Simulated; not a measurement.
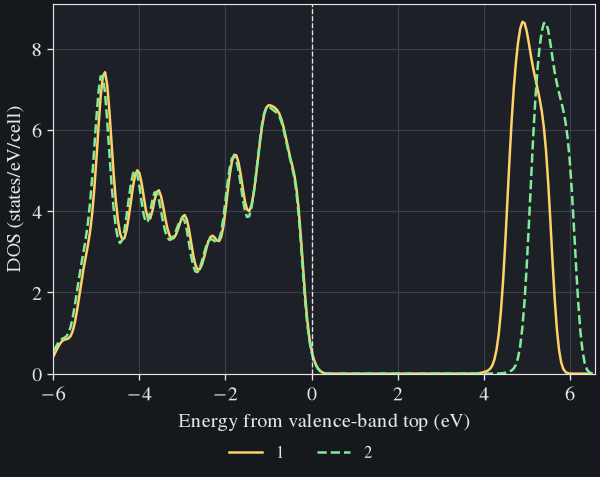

Total densities of states of ZrO₂, space group P4_2/nmc (No. 137), 6 atoms in the cell, hydrostatic strain −4.0%, by two methods on the same cell. The curves are built from the levels of the k mesh with Gaussians 0.3 eV wide, which also blur the band edges. Each is counted from its own valence-band top.

**Which curve is which? The methods: PBE, r2SCAN+SOC.**

1 is PBE; 2 is r2SCAN+SOC. PBE gives a gap of 4.06 eV and r2SCAN+SOC gives a gap of 4.62 eV.

Settings. PBE: DFT, PBE, plane waves, PAW, no spin polarisation, 8×8×6 k mesh, 420 eV cutoff. r2SCAN+SOC: DFT, r2SCAN with spin-orbit coupling, plane waves, PAW, 8×8×6 k mesh, 500 eV cutoff.

Of two timed runs behind this, the shorter needed 2.4 s of wall time and the longer 4.3 s, on 2 threads of AMD EPYC 7R13 (Zen 3), plus one NVIDIA H100 GPU for one of the runs. Shared hosts; development build.
